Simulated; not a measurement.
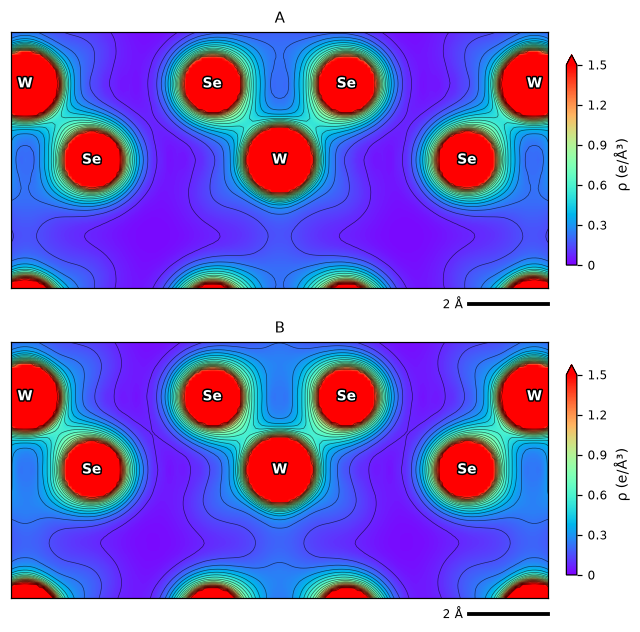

WSe2. The valence pseudo-density of two cells that differ in size and shape, on the (110) plane of each (indices in the axes of the calculation cell), at one length scale and on one colour scale: A has 20.2 Å³ an atom and B 18.7.

All numbers below come from DFT PBE+D3(BJ), scalar-relativistic, plane waves, PAW.

Core electrons are frozen (PAW), and the valence fields are smoothed inside the atomic spheres.

The larger cell:

```
W Se
1.0
     3.31182    0.00000    0.00000
    -1.65591    2.86812    0.00000
     0.00000    0.00000   12.78861
W Se
2 4
Cartesian
  0.0000 1.9121 3.1972
  1.6559 0.9560 9.5915
  0.0000 1.9121 7.9071
  1.6559 0.9560 1.5128
  0.0000 1.9121 11.2758
  1.6559 0.9560 4.8815
```

The smaller cell: a = 3.181 Å, b = 3.181 Å, c = 12.789 Å, α = 90.00°, β = 90.00°, γ = 120.00°.

**What does the compression do to the bonding and the properties?**

From the larger cell to the smaller, the shortest W–Se contact goes from 2.55 to 2.49 Å, and the density at its midpoint from 0.54 to 0.59 e/Å³; the pressure goes from −2.6 to 9 GPa; the Kohn–Sham gap goes from 0.89 eV to 0.94 eV.

Timing: of two timed runs behind this (PBE+D3(BJ) single point; inputs of 6 atoms), the shorter took 16 s of wall time and the longer 18 s, on one thread of Arm Neoverse V1. Launch command: `dft run input.yaml --threads 1 --pin off --max-ram 2560MiB --backend cpu --events-out ev --progress --plain --runs-dir out`. The hosts were shared, and the program was a development build.
